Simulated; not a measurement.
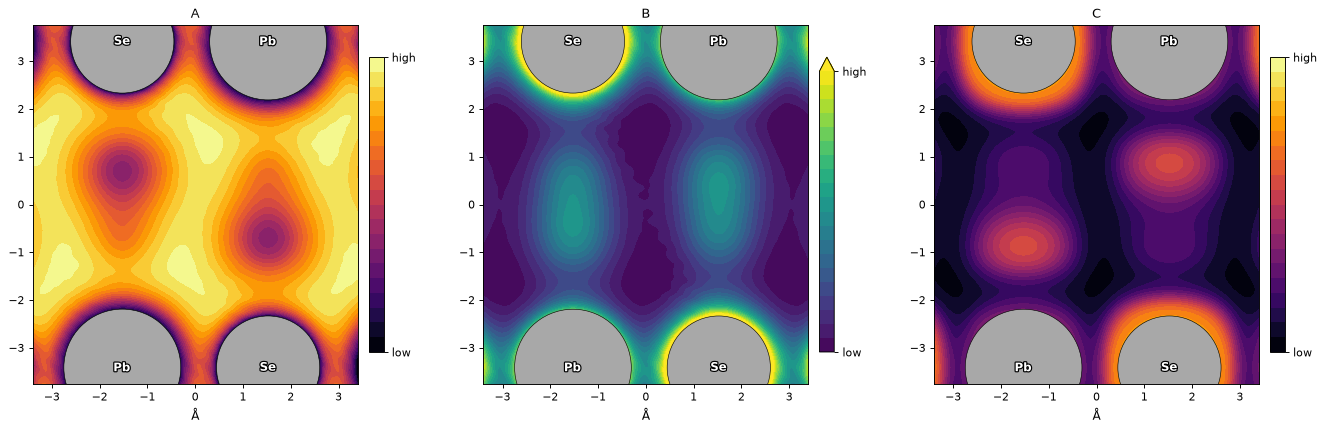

PbSe: 3 fields on the (100) plane of the calculation cell, with unlabelled colour scales. Grey discs cover the atomic cores.

Space group Fm-3m; a cell that goes back to a database of computed crystals (as listed there, or changed since), not necessarily the ambient phase.

All numbers below come from DFT PBEsol, scalar-relativistic, plane waves, PAW.

```
CELL_PARAMETERS angstrom
0.00000 3.05209 -3.05209
6.10418 0.00000 0.00000
-3.05209 -6.10418 -3.05209
ATOMIC_POSITIONS crystal
Pb 0.00000 0.00000 0.00000
Pb 0.33333 0.33333 0.66667
Pb 0.66667 0.66667 0.33333
Se 0.00000 0.50000 0.00000
Se 0.33333 0.83333 0.66667
Se 0.66667 0.16667 0.33333
```

The panels show electron localisation function, electrostatic potential energy of an electron and valence pseudo-density in some order. Assign them.

Panel A: electrostatic potential energy of an electron (low next to the atoms, rising into the space between them). Panel B: valence pseudo-density. Panel C: electron localisation function. From the grid: Pb–Se (3.05 Å): ρ at the midpoint is about 0.21 e/Å³; the ELF is about 0.30 at the midpoint.

Timing: the PBEsol cell relaxation behind this (6 atoms in its input) took 1.7 min (wall time) on one thread of Intel Xeon 6975P-C (Granite Rapids), with a peak memory of 1.2 GiB. The host was shared, so the time is rough. The program was a development build.
